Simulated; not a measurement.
System: AlNi₃, space group Pm-3m (No. 221).

Structure:
```yaml
crystal:
  lattice:
    - [3.52305, 0.00000, 0.00000]
    - [0.00000, 3.52305, 0.00000]
    - [0.00000, 0.00000, 3.52305]
  atoms:
    - { symbol: Ni, position: [0.50000, 0.50000, 0.00000] }
    - { symbol: Ni, position: [0.50000, 0.00000, 0.50000] }
    - { symbol: Ni, position: [0.00000, 0.50000, 0.50000] }
    - { symbol: Al, position: [0.00000, 0.00000, 0.00000] }
```

Calculation: plane-wave DFT, collinear spins; energies at scaled volumes of the given cell, shape and fractions fixed, counted from the fit's minimum, third-order Birch-Murnaghan fit. Level: r2SCAN, collinear spin.

k mesh 8×8×8; occupations Fermi–Dirac; smearing width 0.05 eV; potentials built-in PAW; wave cutoff 500 eV; density cutoff 2000 eV.

What does the calculation give for the energy and pressure against volume? The volume takes the values 10.28, 10.49, 10.71, 10.93, 11.15, 11.37, 11.59 Å³/atom.

A third-order Birch–Murnaghan fit gives V0 = 10.96 Å³/atom, B0 = 202 GPa and B′ = 4.6. The energy is 30.36 meV/atom at volume 10.28 Å³/atom and 20.44 meV/atom at 11.59 Å³/atom; the lowest computed point is at volume 10.93 Å³/atom (0.05 meV/atom), and no other minimum shows. The pressure falls from 15.10 GPa at volume 10.28 Å³/atom to −9.90 GPa at 11.59 Å³/atom, and changes sign near 10.96 Å³/atom.

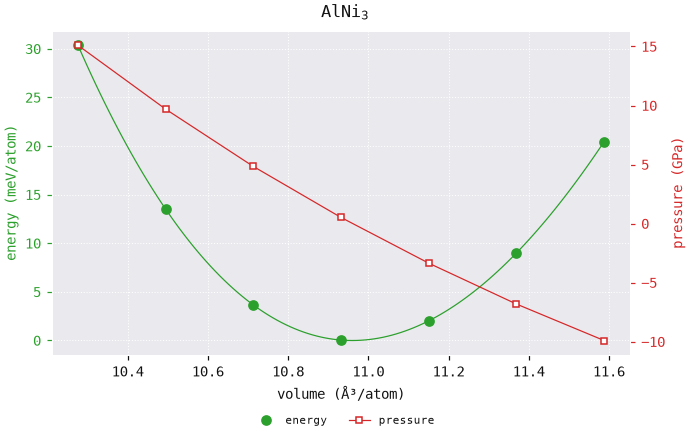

Caveats: state may lie high.

Time and hardware: the r2SCAN equation of state behind this (4 atoms in its input) took 2.2 min of wall time on 2 threads of AMD EPYC 7R43 (Zen 3). The host was shared with other jobs. The program was a development build.
